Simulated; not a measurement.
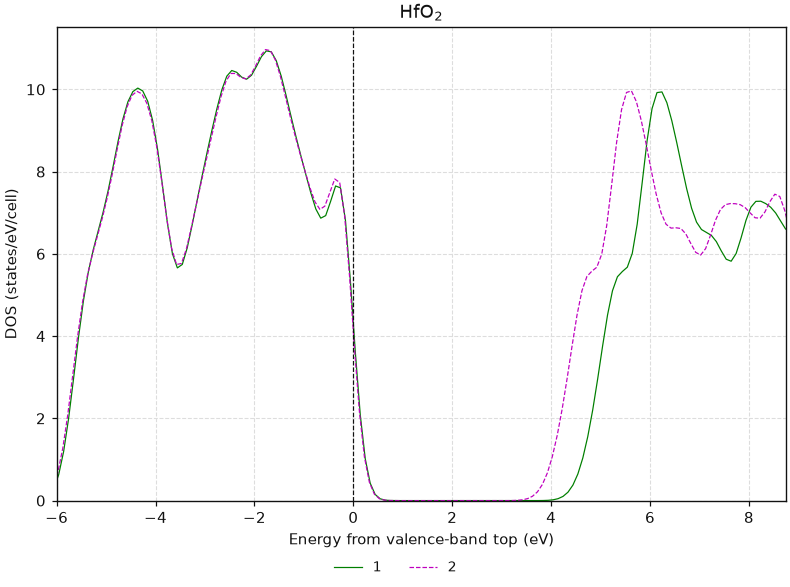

Total densities of states of HfO2, space group P2_12_12 (No. 18), 12 atoms in the cell (a = 5.08 Å, b = 5.16 Å, c = 4.89 Å, α = 90.00°, β = 90.00°, γ = 90.00°), by two methods on the same cell. The DOS curves are built from the levels of the k mesh with Gaussians 0.55 eV wide, which also blur the band edges; ripples of that width can come from the mesh. Each is counted from its own valence-band top.

Question: Which curve is which? The methods: PBEsol, r2SCAN.

Answer: 1 is r2SCAN; 2 is PBEsol. r2SCAN gives a gap of 4.38 eV and PBEsol gives a gap of 3.75 eV.

Settings. r2SCAN: built-in PAW, no spin polarisation, no spin-orbit coupling, 5×5×6 k mesh, 500 eV cutoff, Fermi-Dirac smearing of 0.05 eV. PBEsol: built-in PAW, no spin polarisation, no spin-orbit coupling, 5×5×6 k mesh, 420 eV cutoff, Fermi-Dirac smearing of 0.05 eV.

Gaps are the smallest over all k points computed. The cell is at 2 GPa in PBEsol and 4 GPa in r2SCAN. Spin-orbit coupling is left out, which matters for Hf. The PAW data sets were made with another functional. LDA, GGA and most meta-GGA functionals understate gaps. The usual form of HfO2 is monoclinic.

Wall times with 12 atoms in the input: PBEsol band structure, 21 s on 4 threads of Intel Xeon 6975P-C (Granite Rapids); r2SCAN band structure, 2.4 min on 4 threads of Intel Xeon at 2.5 GHz (Skylake/Cascade Lake). This isn't a like-for-like benchmark. The hosts were shared with other jobs. The program was a development build.
